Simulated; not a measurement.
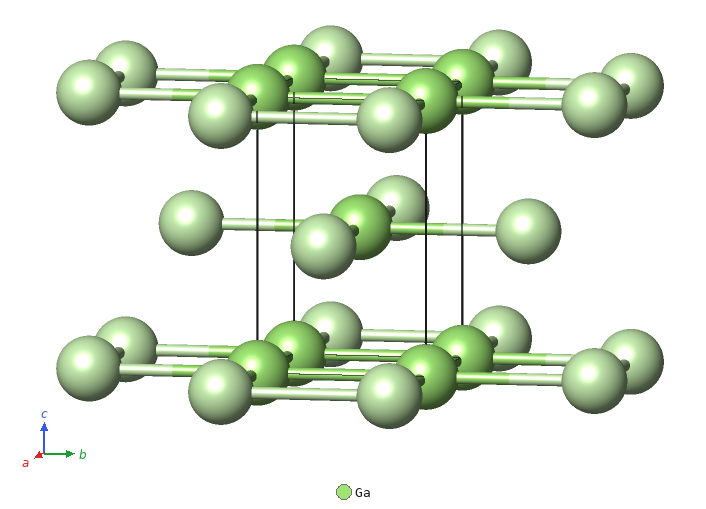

Figure: ball-and-stick view slightly off an axis. The wireframe shows the conventional unit cell. Atoms of adjacent cells appear where they bond to atoms in the box, in fainter colours.

Ga, space group I4/mmm (No. 139), a = 2.814 Å, b = 2.814 Å, c = 4.534 Å, α = 90.00°, β = 90.00°, γ = 90.00°. Its origin is a structure as deposited in the Crystallography Open Database. Earlier steps of the study may have refined or changed the cell and positions. It went into a calculation with the program.

This one geometry was computed with an electronic-structure code (DFT, plane waves, PAW) at four levels of theory: r2SCAN, PBE+D3(BJ), PBE+D3(BJ) with spin-orbit coupling and PBEsol.

### How does the band gap change with the level of theory?

All levels give a metal.

### Collect the results in a table.

| level | cutoff (eV) | k-mesh of the run's cell | gap (eV) | pressure (GPa) |
| --- | --- | --- | --- | --- |
| r2SCAN | 500 | 20×20×20 | metal | -0.3 |
| PBE+D3(BJ) | 420 | 20×20×20 | metal | 0.0 |
| PBE+D3(BJ) with spin-orbit coupling | 420 | 20×20×20 | metal | 0.0 |
| PBEsol | 420 | 20×20×20 | metal | -0.8 |

Gaps are taken on the k-mesh, the band path or extra points of each run.

Wall times: PBE+D3(BJ) single point, 31 s; PBEsol single point, 31 s; r2SCAN single point, 56 s; PBE+D3(BJ) single point with spin-orbit coupling, 68 s. They ran on one thread (processor not recorded). This isn't a like-for-like benchmark. The program was a development build.
